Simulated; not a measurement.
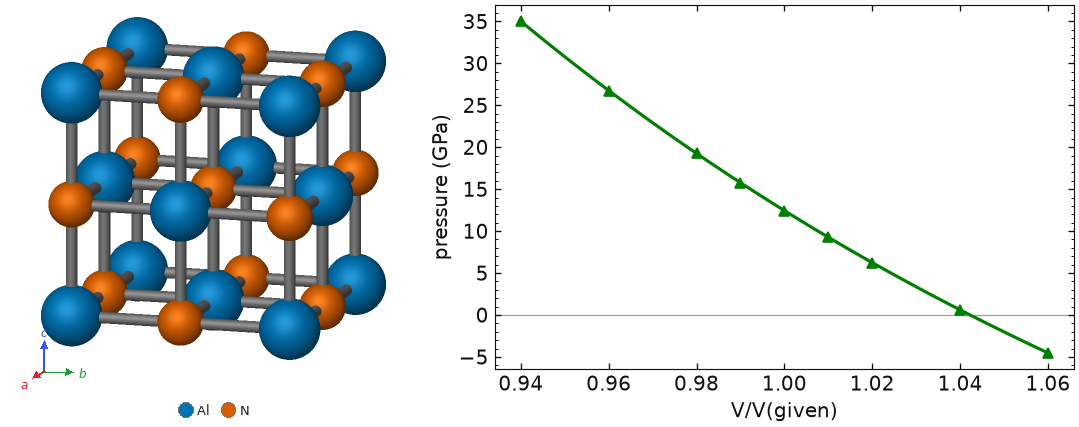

The figure shows the pressure against V/V(given) for AlN, space group Fm-3m (No. 225). The conventional cell is drawn beside the plot.

Cell as given: a = 2.797 Å, b = 2.797 Å, c = 2.797 Å, α = 60.00°, β = 60.00°, γ = 60.00°; 2 atoms.

Method: periodic Kohn-Sham DFT of a crystal at fixed atoms, scaled to the stated factor times the given cell; pressure positive in compression. Level: LDA.

method frozen-core PAW; relativity scalar; k mesh 12×12×12; occupations Fermi–Dirac; smearing width 0.01 eV; wave cutoff 420 eV; PAW set soft_2.

V(given) is 7.74 Å³/atom.

Tabulate the plotted points.

| V/V(given) | pressure (GPa) |
| --- | --- |
| 0.94 | 35.0 |
| 0.96 | 26.8 |
| 0.98 | 19.3 |
| 0.99 | 15.8 |
| 1.00 | 12.4 |
| 1.01 | 9.3 |
| 1.02 | 6.2 |
| 1.04 | 0.6 |
| 1.06 | −4.5 |

Note: PAW files made with PBE.

Cost: 9 timed runs behind this (inputs of 2 atoms) needed 1.4 to 11 s of wall time each (median 1.4 s), on one thread of Arm Neoverse V2. The hosts were shared, so the times are rough. The program was a development build.
